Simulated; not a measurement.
Given this structure:

```cif
data_structure
_symmetry_space_group_name_H-M 'P 1'
_symmetry_Int_Tables_number 1
_cell_length_a 3.4929
_cell_length_b 3.4929
_cell_length_c 13.8257
_cell_angle_alpha 90.000
_cell_angle_beta 90.000
_cell_angle_gamma 120.000
_cell_volume 146.08
loop_
_atom_site_label
_atom_site_type_symbol
_atom_site_fract_x
_atom_site_fract_y
_atom_site_fract_z
_atom_site_occupancy
Sn1 Sn 0.66667 0.33333 0.33333 1
O1 O 0.33333 0.66667 0.40384 1
O2 O 0.00000 0.00000 0.26283 1
Sn2 Sn 0.33333 0.66667 0.66667 1
O3 O 0.00000 0.00000 0.73717 1
O4 O 0.66667 0.33333 0.59616 1
Sn3 Sn 0.00000 0.00000 0.00000 1
O5 O 0.66667 0.33333 0.07050 1
O6 O 0.33333 0.66667 0.92950 1
```

Before looking at a picture, describe the arrangement of atoms.

Answer. Composition: SnO2. It belongs to space group R-3m (No. 166) and has a rhombohedral (trigonal R) lattice. One cell contains 3 Sn, 6 O, 9 atoms in all. Each Sn atom is coordinated by six O in a distorted octahedral arrangement at 2.24 Å. O is linked to three Sn in a trigonal pyramidal arrangement at 2.24 Å. The contacts within bonding distance build SnO2 layers parallel to (001).

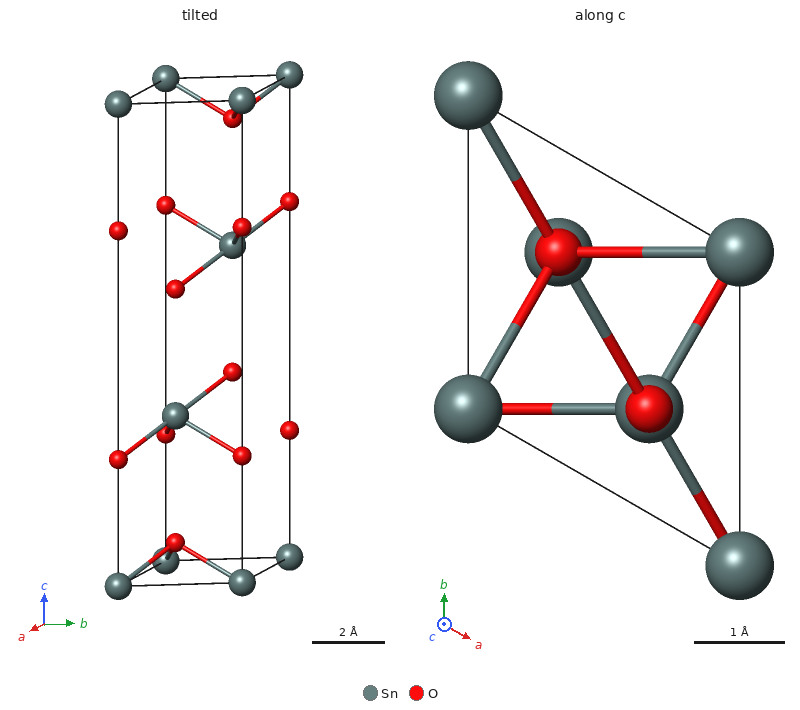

This ball-and-stick model is shown slightly off an axis and along the c axis. The lines enclose the conventional unit cell; boundary atoms appear with their images.

Its origin is a structure listed in the Materials Project. The cell was then strained or its atoms displaced on purpose. A calculation with the program used it as input.

At this level of theory the run's own cell isn't at rest (stretched, at -23 GPa and forces up to 1.1 eV/Å), so its distances can differ from those at equilibrium, the more so the softer the solid.

The r2SCAN single point behind this (3 atoms in its input) needed 14 s of wall time on one thread of Intel Xeon at 2.7 GHz, with a peak memory of 0.58 GiB. The command was `dft run input.yaml --threads 1 --pin off --max-ram 2560MiB --backend cpu --events-out ev --progress --plain --runs-dir out`. The host was shared with other jobs. The program was a development build.
